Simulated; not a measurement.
# NaTiS2: from the listed structure to its properties

The task, for NaTiS2: find the equilibrium cell and see whether it has a gap, which orbitals make up the states near it and how charge is shared.

Method: DFT PBE, scalar-relativistic, plane waves, PAW.

**1. The system as given**

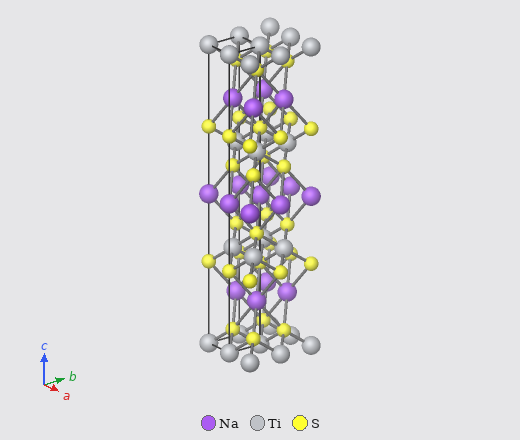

Start, viewed slightly off an axis; sodium purple, titanium light grey, sulfur yellow. 2×2×1 cells are drawn. Atoms on the faces are drawn again on the opposite ones. The cell drawn here is the conventional one.

As a file:

```cif
data_structure
_symmetry_space_group_name_H-M 'R-3m:H'
_symmetry_Int_Tables_number 166
_cell_length_a 3.4690
_cell_length_b 3.4690
_cell_length_c 20.5800
_cell_angle_alpha 90.000
_cell_angle_beta 90.000
_cell_angle_gamma 120.000
_cell_volume 214.48
loop_
_atom_site_label
_atom_site_type_symbol
_atom_site_symmetry_multiplicity
_atom_site_Wyckoff_symbol
_atom_site_fract_x
_atom_site_fract_y
_atom_site_fract_z
_atom_site_occupancy
Na1 Na 3 b 0.33333 0.66667 0.16667 1
Ti1 Ti 3 a 0.00000 0.00000 0.00000 1
S1 S 6 c 0.00000 0.00000 0.27400 1
```

The structure comes from the Crystallography Open Database.

**2. Quick check of gap, pressure and forces**

File input.yaml:

```yaml
crystal:
  lattice:
    - [1.7344995398, 1.0014137762, 6.86]
    - [-1.7344995398, 1.0014137762, 6.86]
    - [0.0, -2.0028275524, 6.86]
  atoms:
    - { symbol: Na, position: [0.5, 0.5, 0.5] }
    - { symbol: Ti, position: [0.0, 0.0, 0.0], spin: 1.0 }
    - { symbol: S, position: [0.274, 0.274, 0.274] }
    - { symbol: S, position: [0.726, 0.726, 0.726] }
basis:
  ecutwfc: 420
kpoints:
  mp_grid: { grid: [6, 6, 6] }
hamiltonian:
  xc: pbe
scf:
  occupations: { method: gaussian, width: 0.1 }
  lower_state_search: "off"
output:
  forces: true
  stress: true
  eigenvalues: true
  populations: true
magnetization:
  spin_polarized: true
```

Started as:

```
dft run input.yaml --threads 1 --pin off --max-ram 2560MiB --backend cpu --events-out ev --progress --plain --runs-dir out
```

The log of the run, cut to the lines that bear on the results:

```text
Warning: RAYON_NUM_THREADS=1 ignored (pool sized by the plan → 1); use --threads N
[...]
Pseudopotentials: kind: paw
Pseudopotential: Na, paw, valence charge 9, recommended cutoff 420 eV (normal), Na.paw
Pseudopotential: Ti, paw, valence charge 12, recommended cutoff 420 eV (normal), Ti.paw
Pseudopotential: S, paw, valence charge 6, recommended cutoff 420 eV (normal), S.paw
Functional definition: PBE
[...]
Crystal: 4 atoms, lattice volume = 71.493 Å³
Basis set: ecut = 420 eV, 1403 PW (Γ), FFT grids on a1−a3, a2−a3, a3, exchange–correlation on 48×48×96 points (8 copies of the dense FFT grid, shifted against one another)
Bands: 21, of which v1, the nominal top of the filled ones, is band 17 counted from 1 (16 counted from 0)
[...]
Fermi energy:    9.143134 eV
[...]
--- Forces (eV/Å), atoms counted from 1 ---
  atom   1  Na     0.00000000    -0.00000000     0.00000000
  atom   2  Ti     0.00000000     0.00000000     0.00000000
  atom   3  S      0.00000000    -0.00000000    -3.25250787
  atom   4  S      0.00000000     0.00000000     3.25250787
[...]
--- Stress (GPa, compression-positive) ---
       12.496403       0.000000       0.000000
        0.000000      12.496403       0.000000
        0.000000       0.000000      11.247850
  P = ⅓ Tr σ = 12.0802 GPa (120.802 kbar)
--- Band table (eV; the first three rows and the last of 64) ---
[... band rows left out ...]
[...]
--- Löwdin populations: 4 sites ---
  site symbol       q [e]    m [muB]
     0     Na      8.3618     0.0132
     1     Ti     11.4142     0.5389
     2      S      6.5170    -0.0067
     3      S      6.5170    -0.0067
  spilling = 0.005755 (of n_electrons = 33.000000)
```

It took 9.8 s on 1 thread of Intel Xeon Platinum 8259CL at 2.50GHz (Skylake/Cascade Lake), shared host; peak memory 0.45 GiB.

Per atom:

| atom | moment in the atom's sphere (μB) | Löwdin electrons |
| --- | --- | --- |
| Na1 | 0.01 | 8.36 |
| Ti2 | 0.37 | 11.41 |
| S3 | 0.00 | 6.52 |
| S4 | 0.00 | 6.52 |

The Löwdin counts miss 0.19 of the 33 electrons, which the atomic orbitals do not span, so they are no charges.

The probe gives pressure 12.1 GPa, largest force 3.25 eV/Å, gap on this mesh none (metal). With stress or forces this large, a rough relaxation on a coarse mesh goes ahead of the careful one.

**3. A loose first relaxation**

Edit input.yaml of step 2 so:

```diff
@@ -7,3 +7,3 @@
     - { symbol: Na, position: [0.5, 0.5, 0.5] }
-    - { symbol: Ti, position: [0.0, 0.0, 0.0], spin: 1.0 }
+    - { symbol: Ti, position: [0.0, 0.0, 0.0], spin: 0.41 }
     - { symbol: S, position: [0.274, 0.274, 0.274] }
@@ -18,3 +18,2 @@
   occupations: { method: gaussian, width: 0.1 }
-  lower_state_search: "off"
 output:
@@ -26 +25,6 @@
   spin_polarized: true
+relax:
+  adjacent_minimum: "off"
+  f_tol: 0.05
+  max_steps: 80
+  cell: { stress_tol: 0.5 }
```

Started as:

```
dft run input.yaml --threads 1 --pin off --max-ram 2560MiB --backend cpu --events-out ev --progress --plain --runs-dir out
```

The log of the run:

```text
Warning: RAYON_NUM_THREADS=1 ignored (pool sized by the plan → 1); use --threads N
basis.fft_grid_basis auto: the FFT boxes are laid along the combinations [[1, 0, -1], [0, 1, -1], [0, 0, 1]] of the cell's own vectors, 3.469, 3.469 and 7.146 Å long. The dense box has 24×24×48 points. Along the cell's own vectors, as sized, it would have 48×48×48, 4.00 times as many. Of the 12 symmetry operations that the crystal satisfies within crystal.symmetry.tolerance (time reversal apart; of a slab, those that keep its plane) the dense box along the cell's own vectors carries 12, and the one as laid loses 8 of those. basis.fft_grid_basis: typed keeps the cell's own vectors: state it where this run's energies or levels are differenced outside the engine with another run's, or held beside a run that keeps those vectors.
Engine: dft, x86_64-unknown-linux-gnu
Pseudopotentials: kind: paw
Pseudopotential: Na, paw, valence charge 9, recommended cutoff 420 eV (normal), Na.paw
Pseudopotential: Ti, paw, valence charge 12, recommended cutoff 420 eV (normal), Ti.paw
Pseudopotential: S, paw, valence charge 6, recommended cutoff 420 eV (normal), S.paw
Functional definition: PBE
  parameter kappa = 0.804
  parameter beta = 0.06672455060314922
  exchange = pbe_x(kappa = kappa, mu = beta*pi^2/3)
  correlation = pbe_c(beta = beta)
Crystal: 4 atoms, lattice volume = 71.493 Å³
Basis set: ecut = 420 eV, 1403 PW (Γ), FFT grids on a1−a3, a2−a3, a3, exchange–correlation on 48×48×96 points (8 copies of the dense FFT grid, shifted against one another)
Bands: 21, of which v1, the nominal top of the filled ones, is band 17 counted from 1 (16 counted from 0)
Symmetry: 12 space group operations
Space group: R-3m (ITA 166), of the structure as read, at distance tolerance 4.2e-5 Å
Magnetic group: BNS 166.97 (UNI 1327), of the structure as read, at distance tolerance 4.2e-5 Å
k-points: 32 of 216
Non-local potential: Na, projectors of the file, l = 0: 3, l = 1: 2, l = 2: 1
Non-local potential: Ti, projectors of the file, l = 0: 3, l = 1: 2, l = 2: 3, l = 3: 1
Non-local potential: S, projectors of the file, l = 0: 2, l = 1: 2, l = 2: 2
PAW form: soft (Blöchl's): semilocal exchange-correlation on the pseudo side does not see the compensation charge
PAW one-centre angular grid: Na, 110 points (default); XC on 64 Gauss nodes
PAW one-centre angular grid: Ti, 590 points (default); XC on 64 Gauss nodes
PAW one-centre angular grid: S, 110 points (default); XC on 64 Gauss nodes
Initial density: superposition of atomic densities (chi_scale 0.1, normalization cell, long waves kept (reshape's long-wave potential 0.30 eV rms))
Starting moments: Σ|m| = 0.41 μB on 1 of 4 sites
Initial wavefunctions: pseudopotential atomic-orbital guess
Functional: x = pbe(κ = 0.804, μ = 0.2195149727645171), c = pbe(β = 0.06672455060314922)
SCF iter   1: F=—  HF=-5795.761375 eV  |F-HF|=—  |Δ(HF+E_count)|=         —  Δρ=2.71e-2 (↑2.71e-2 ↓2.50e-2)  dr2=2.55e0  dr2_m=7.51e-3  M=0.400 μB ∫|m|=0.407 μB  β_m=0.30  ethr=3.10e-3  ⟨swp⟩=5.1  Hψ=6414  notcnv=0
Mixer restart at iter 1: flushing history
preconditioner: auto → Kerker (q_TF=auto, 2.398 Å⁻¹)  [metal: Δε(μ)=0.049 eV  Ē_g=8.252 eV  σ=0.100 eV  W_gap=0.26  n_scr=16 (ndim 8)  ℏωp=18.1 eV  f_vac=0.000  D(μ)=2.99/eV (n_scr^D=30)]
spin=Collinear: Kerker preconditioning applied to the charge; magnetization (m = ρ↑ − ρ↓) channel mixes plain (no charge-response kernel on spin).
SCF iter   2: F=—  HF=-5795.139822 eV  |F-HF|=—  |Δ(HF+E_count)|=   6.22e-1  Δρ=1.72e-2 (↑1.72e-2 ↓1.68e-2)  dr2=1.19e0  dr2_m=2.55e-3  M=0.411 μB ∫|m|=0.419 μB  β_m=0.53  ethr=3.10e-3  ⟨swp⟩=2.0  Hψ=2128  notcnv=0  defer=2
SCF iter   3: F=—  HF=-5794.892346 eV  |F-HF|=—  |Δ(HF+E_count)|=   2.47e-1  Δρ=5.76e-3 (↑5.76e-3 ↓5.66e-3)  dr2=1.49e-1  dr2_m=4.15e-4  M=0.416 μB ∫|m|=0.431 μB  β_m=0.77  ethr=3.10e-3  ⟨swp⟩=2.3  Hψ=2442  notcnv=0  defer=2
SCF iter   4: F=—  HF=-5794.916721 eV  |F-HF|=—  |Δ(HF+E_count)|=         —  Δρ=1.99e-3 (↑1.99e-3 ↓1.73e-3)  dr2=8.27e-3  dr2_m=8.33e-4  M=0.463 μB ∫|m|=0.482 μB  β_m=0.77  ethr=4.51e-4  ⟨swp⟩=2.1  Hψ=2189  notcnv=0  defer=2
Mixer restart at iter 4: flushing history
SCF iter   5: F=—  HF=-5794.918227 eV  |F-HF|=—  |Δ(HF+E_count)|=   1.51e-3  Δρ=1.34e-3 (↑1.06e-3 ↓1.34e-3)  dr2=3.17e-3  dr2_m=4.47e-4  M=0.487 μB ∫|m|=0.508 μB  β_m=0.88  ethr=2.51e-5  ⟨swp⟩=1.4  Hψ=1630  notcnv=0  defer=2
SCF iter   6: F=—  HF=-5794.919262 eV  |F-HF|=—  |Δ(HF+E_count)|=   1.03e-3  Δρ=9.64e-4 (↑9.64e-4 ↓4.61e-4)  dr2=5.62e-4  dr2_m=2.44e-4  M=0.525 μB ∫|m|=0.551 μB  β_m=0.89  ethr=9.62e-6  ⟨swp⟩=2.0  Hψ=2546  notcnv=0  defer=2
SCF iter   7: F=—  HF=-5794.919466 eV  |F-HF|=—  |Δ(HF+E_count)|=   2.04e-4  Δρ=3.45e-4 (↑3.45e-4 ↓2.77e-4)  dr2=2.76e-5  dr2_m=5.73e-5  M=0.543 μB ∫|m|=0.570 μB  β_m=0.94  ethr=1.70e-6  ⟨swp⟩=2.0  Hψ=2433  notcnv=0  defer=2
SCF iter   8: F=—  HF=-5794.919545 eV  |F-HF|=—  |Δ(HF+E_count)|=   7.97e-5  Δρ=2.76e-4 (↑2.76e-4 ↓1.14e-4)  dr2=4.11e-5  dr2_m=2.16e-5  M=0.556 μB ∫|m|=0.586 μB  β_m=0.97  ethr=8.35e-8  ⟨swp⟩=2.0  Hψ=2434  notcnv=0  defer=2
SCF iter   9: F=—  HF=-5794.919553 eV  |F-HF|=—  |Δ(HF+E_count)|=   7.60e-6  Δρ=7.37e-5 (↑4.35e-5 ↓7.37e-5)  dr2=1.17e-5  dr2_m=3.83e-7  M=0.565 μB ∫|m|=0.596 μB  β_m=0.99  ethr=8.35e-8  ⟨swp⟩=2.1  Hψ=2441  notcnv=0  defer=2
SCF iter  10: F=—  HF=-5794.919557 eV  |F-HF|=—  |Δ(HF+E_count)|=   3.93e-6  Δρ=3.61e-5 (↑1.97e-5 ↓3.61e-5)  dr2=1.60e-6  dr2_m=1.77e-7  M=0.567 μB ∫|m|=0.598 μB  β_m=0.89  ethr=3.54e-8  ⟨swp⟩=2.1  Hψ=2138  notcnv=0  defer=2
SCF iter  11: F=—  HF=-5794.919557 eV  |F-HF|=—  |Δ(HF+E_count)|=   9.92e-8  Δρ=7.83e-6 (↑3.93e-6 ↓7.83e-6)  dr2=1.23e-7  dr2_m=6.46e-9  M=0.568 μB ∫|m|=0.600 μB  β_m=0.95  ethr=4.86e-9  ⟨swp⟩=2.1  Hψ=2327  notcnv=0  defer=2
SCF iter  12: F=—  HF=-5794.919557 eV  |F-HF|=—  |Δ(HF+E_count)|=   4.16e-8  Δρ=2.93e-6 (↑2.51e-6 ↓2.93e-6)  dr2=6.44e-9  dr2_m=3.59e-9  M=0.568 μB ∫|m|=0.600 μB  β_m=0.97  ethr=3.73e-10  ⟨swp⟩=2.0  Hψ=2050  notcnv=0  defer=2
SCF iter  13: F=—  HF=-5794.919557 eV  |F-HF|=—  |Δ(HF+E_count)|=   6.89e-9  Δρ=1.53e-6 (↑9.23e-7 ↓1.53e-6)  dr2=2.35e-9  dr2_m=8.08e-10  M=0.568 μB ∫|m|=0.600 μB  β_m=0.99  ethr=1.95e-11  ⟨swp⟩=2.0  Hψ=2370  notcnv=0  defer=2
iter 14 did not close the SCF: its close was put off until two iterations running show no level that it waits for move by more than its bar (scf_convergence_deferred on its scf_iter line)
SCF iter  14: F=-5794.919557 eV  HF=-5794.919557 eV  |F-HF|=7.39e-10  |Δ(HF+E_count)|=  7.84e-10  Δρ=3.95e-7 (↑3.07e-7 ↓3.95e-7)  dr2=9.52e-10  dr2_m=2.37e-12  M=0.568 μB ∫|m|=0.600 μB  β_m=0.99  ethr=7.13e-12  ⟨swp⟩=1.4  Hψ=3657  notcnv=0
iter 15 did not close the SCF: its close was put off until two iterations running show no level that it waits for move by more than its bar (scf_convergence_deferred on its scf_iter line)
SCF iter  15: F=-5794.919557 eV  HF=-5794.919557 eV  |F-HF|=6.46e-11  |Δ(HF+E_count)|=  3.64e-11  Δρ=1.26e-7 (↑1.26e-7 ↓8.29e-8)  dr2=8.11e-11  dr2_m=4.05e-13  M=0.568 μB ∫|m|=0.600 μB  β_m=1.00  ethr=2.88e-12  ⟨swp⟩=1.0  Hψ=3165  notcnv=0
SCF iter  16: F=-5794.919557 eV  HF=-5794.919557 eV  |F-HF|=2.00e-11  |Δ(HF+E_count)|=  3.64e-12  Δρ=8.37e-8 (↑8.37e-8 ↓5.69e-8)  dr2=2.18e-11  dr2_m=2.02e-13  M=0.568 μB ∫|m|=0.600 μB  ethr=1.00e-12  ⟨swp⟩=1.0  Hψ=3047  notcnv=0
SCF 1 converged in 16 iterations: F = -5794.919557 eV  dr2 = 2.18e-11
relax step   1: F+E_penalty+E_count = -5794.91955678 eV  Δ(F+E_penalty+E_count) = +0.000e0 eV  max|allowed force component| = 3.253e0 eV/Å  Δτ_max = 0.0000 Å  P = +12.080 GPa  Ω = 71.493 Å³  (16 SCF iters, dr2 threshold 1.00e-7 eV, accepted)
[... 19 lines left out ...]
relax step   2: F+E_penalty+E_count = -5795.64768570 eV  Δ(F+E_penalty+E_count) = -7.281e-1 eV  max|allowed force component| = 3.325e-1 eV/Å  Δτ_max = 0.1976 Å  P = +1.966 GPa  Ω = 72.263 Å³  energy of the carried Pulay correction = -5.030e-5 eV  (10 SCF iters, dr2 threshold 4.00e-7 eV, accepted)
[... 16 lines left out ...]
relax step   3: F+E_penalty+E_count = -5795.68519089 eV  Δ(F+E_penalty+E_count) = -3.751e-2 eV  max|allowed force component| = 1.695e-1 eV/Å  Δτ_max = 0.0168 Å  P = +0.537 GPa  Ω = 73.298 Å³  energy of the carried Pulay correction = -1.171e-4 eV  (9 SCF iters, dr2 threshold 4.00e-7 eV, accepted)
[... 14 lines left out ...]
relax step   4: F+E_penalty+E_count = -5795.68777661 eV  Δ(F+E_penalty+E_count) = -2.586e-3 eV  max|allowed force component| = 5.292e-3 eV/Å  Δτ_max = 0.0140 Å  P = +0.059 GPa  Ω = 73.387 Å³  energy of the carried Pulay correction = -1.228e-4 eV  (8 SCF iters, dr2 threshold 4.00e-7 eV, accepted)
[... 12 lines left out ...]
relax step   5: F+E_penalty+E_count = -5795.68787253 eV  Δ(F+E_penalty+E_count) = -9.592e-5 eV  max|allowed force component| = 5.282e-3 eV/Å  Δτ_max = 0.0000 Å  P = +0.058 GPa  Ω = 73.387 Å³  stress off target by 7.28e-2 GPa  SCF on the basis re-selected at this cell (its energy is not comparable with the rows above)  (7 SCF iters)
basis re-selected at this cell: Δ(F+E_penalty+E_count) = -9.592e-5 eV, ΔP = -0.001 GPa vs the last step (what re-selecting the basis moved, of the pressure what is left beyond the Pulay correction that the steps carried, after the strain that the cell walked since its last selection, with what the two solves' SCF thresholds leave and, on support functions, any second-order correction that the steps lacked; it is no measure of the basis error at this ecutwfc). This SCF's stress stands 7.28e-2 GPa from its target on what of the cell is left free (relax.cell.stress_tol is 5.00e-1 GPa) and its largest allowed force component is 5.28e-3 eV/Å (relax.f_tol is 5.00e-2 eV/Å): within both
SCF converged after 7 iterations
Magnetization: 0.6066 μB (16.8033 up, 16.1967 down)
Absolute magnetization: 0.6703 μB (∫|ρ↑−ρ↓|, with the PAW one-centre terms)
Spin contamination: 0.0046 ħ² per cell (⟨S²⟩ above its minimum at these occupations)
Per-site moments (μB) at R_I (Å): [(0.0012896433872710467, 1.1639661988163086), (0.4573958156840182, 1.0287658718326107), (-0.006577459361240905, 1.0287658718326114), (-0.006577459361241018, 1.0287658718326107)]
Free energy (F): -5795.687873 eV
Harris-Foulkes:  -5795.687873 eV  (|F-HF|=5.82e-11)
Internal energy: -5795.674438 eV  (E = F + TS)
E sigma→0 (E₀):  -5795.681155 eV
Entropy (-TS):   -0.013435 eV (-3.359 meV/atom)
Fermi energy:    8.430259 eV
--- Per-component energies (eV) ---
  E_band       = -391.864858
  E_kinetic    = 608.682171
  E_local      = -2545.899866  (includes V_loc(G=0)·N_el)
  E_nonlocal   = 179.260548
  E_hartree    = 967.681020
  E_xc         = -332.872012
  E_vxc        = -349.859521  (∫ρ·V_xc dr)
  E_paw        = -2510.784176  (= ΣΔE_a)
  E_vpaw       = -219.410402  (= ΣTr[D̂ρ^β])
  E_aug_tail   = 0.000087  (compensation charges beyond the density's cutoff)
  E_ewald      = -2161.742210
  E_smearing   = -0.013435  (= −TS)
  E_closure    = 0.000000  (closes the sum)
  Σ components = -5795.687873   (vs F -5795.687873, Δ=0.00e0)
--- Forces (eV/Å), atoms counted from 1 ---
  atom   1  Na     0.00000000    -0.00000000     0.00000000
  atom   2  Ti     0.00000000    -0.00000000    -0.00000000
  atom   3  S     -0.00000000     0.00000000    -0.00528193
  atom   4  S      0.00000000     0.00000000     0.00528193
  max |Σ_I F_I| component: 8.67e-19 eV/Å
--- Stress (GPa, compression-positive) ---
        0.072832       0.000000       0.000000
        0.000000       0.072832       0.000000
        0.000000       0.000000       0.028152
  P = ⅓ Tr σ = 0.0579 GPa (0.579 kbar)
--- Band table (eV; the first three rows and the last of 64) ---
  k-point 0 ↑: bands = ["-49.6651", "-43.9836", "-25.9077", "-25.9077", "-25.8637", "-15.8991", "-15.8959", "-15.8959", "-5.8396", "-4.6772", "2.3816", "4.9288", "4.9288", "6.1924", "7.1336", "7.1336", "8.2454", "8.2454", "8.4527", "10.8266", "10.8266"]
  k-point 1 ↑: bands = ["-49.6634", "-43.9829", "-25.9288", "-25.9126", "-25.8596", "-15.9091", "-15.8989", "-15.8960", "-5.5710", "-4.6037", "2.7414", "4.2451", "4.9923", "5.5640", "6.3738", "6.4990", "8.2287", "8.7995", "8.8382", "10.2486", "10.6875"]
  k-point 2 ↑: bands = ["-49.6600", "-43.9816", "-25.9707", "-25.9222", "-25.8515", "-15.9353", "-15.9047", "-15.8896", "-4.9435", "-4.4503", "3.2077", "3.6789", "3.8450", "5.0166", "5.6518", "5.9397", "7.9529", "9.1192", "9.3765", "10.4527", "10.7341"]
  k-point 31 ↓: bands = ["-49.1738", "-43.9832", "-25.4454", "-25.4454", "-25.3110", "-15.8998", "-15.8953", "-15.8953", "-5.6975", "-4.8542", "3.2568", "4.7685", "5.0468", "5.0468", "7.0577", "7.0577", "8.8122", "8.8122", "9.3795", "11.0651", "11.0651"]
--- Relaxed structure (4 steps of the walk, 4 accepted, 1 SCFs on fresh bases) ---
  F+E_penalty+E_count = -5795.68787253 eV   max|allowed force component| = 5.282e-3 eV/Å   (the final SCF, on the basis selected at the relaxed cell)
  cell:  # Å, volume = 73.3870 Å³
    - [1.776858764573978, 1.025869886038733, 6.709998331079867]
    - [-1.776858764573978, 1.025869886038733, 6.709998331079867]
    - [1.2005063223733125e-33, -2.051739772077465, 6.709998331079867]
  atoms:
    - { symbol: Na, position: [0.5, 0.5, 0.5000000000000001] }
    - { symbol: Ti, position: [-4.2145857045111813e-19, -4.214585704511184e-19, -4.2145857045111905e-19] }
    - { symbol: S, position: [0.26289880049953024, 0.26289880049953024, 0.2628988004995303] }
    - { symbol: S, position: [0.7371011995004697, 0.7371011995004697, 0.7371011995004698] }
--- Löwdin populations: 4 sites ---
  site symbol       q [e]    m [muB]
     0     Na      8.3413     0.0051
     1     Ti     11.2609     0.6208
     2      S      6.6173    -0.0190
     3      S      6.6173    -0.0190
  spilling = 0.004945 (of n_electrons = 33.000000)
```

Run time: 37 s. Hardware: 1 thread of Intel Xeon Platinum 8259CL at 2.50GHz (Skylake/Cascade Lake), shared host; peak memory 0.48 GiB.

Step by step:

```csv
step,energy from step 1 (eV/cell),largest force component (eV/Å),pressure (GPa),volume (Å³)
1,0.0000,3.2525,12.08,71.49
2,-0.7281,0.3325,1.97,72.26
3,-0.7656,0.1695,0.54,73.30
4,-0.7682,0.0053,0.06,73.39
5,-0.7683,0.0053,0.06,73.39
```

Step 1 is the start. Step 5 repeats the geometry before it on a plane-wave basis chosen anew for that cell, so its energy need not be comparable with the rows above.

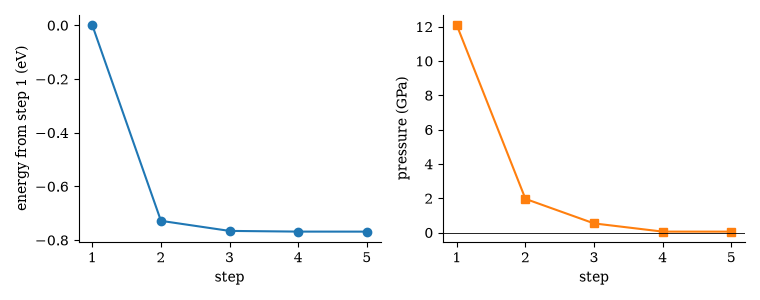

Energy and pressure along the relaxation.

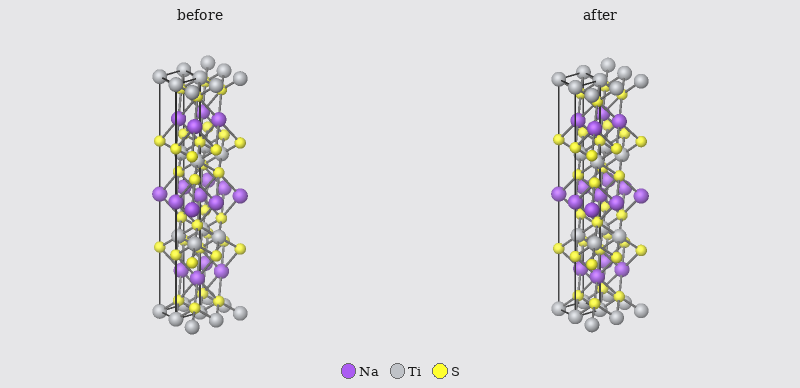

The structure before (left) and after (right) the relaxation, drawn at the same scale.

Lengths and angles in the start's conventional setting:

|  | before | after | change |
| --- | --- | --- | --- |
| a (Å) | 3.469 | 3.554 | +2.4 % |
| b (Å) | 3.469 | 3.554 | +2.4 % |
| c (Å) | 20.580 | 20.130 | -2.2 % |
| volume (Å³/atom) | 17.87 | 18.35 | +2.6 % |
| shortest distance (Å) | 2.346 | 2.494 | +6.3 % |
| space group (0.01 Å) | R-3m | R-3m | same |

Forces and stress were held to the start's 12 operations: a distortion of lower symmetry was not tested.

By site:

| atom | moment in the atom's sphere (μB) | Löwdin electrons |
| --- | --- | --- |
| Na1 | 0.00 | 8.34 |
| Ti2 | 0.46 | 11.26 |
| S3 | -0.01 | 6.62 |
| S4 | -0.01 | 6.62 |

The Löwdin counts miss 0.16 of the 33 electrons, which the atomic orbitals do not span, so they are no charges.

(Part 1 of 3 ends here.)
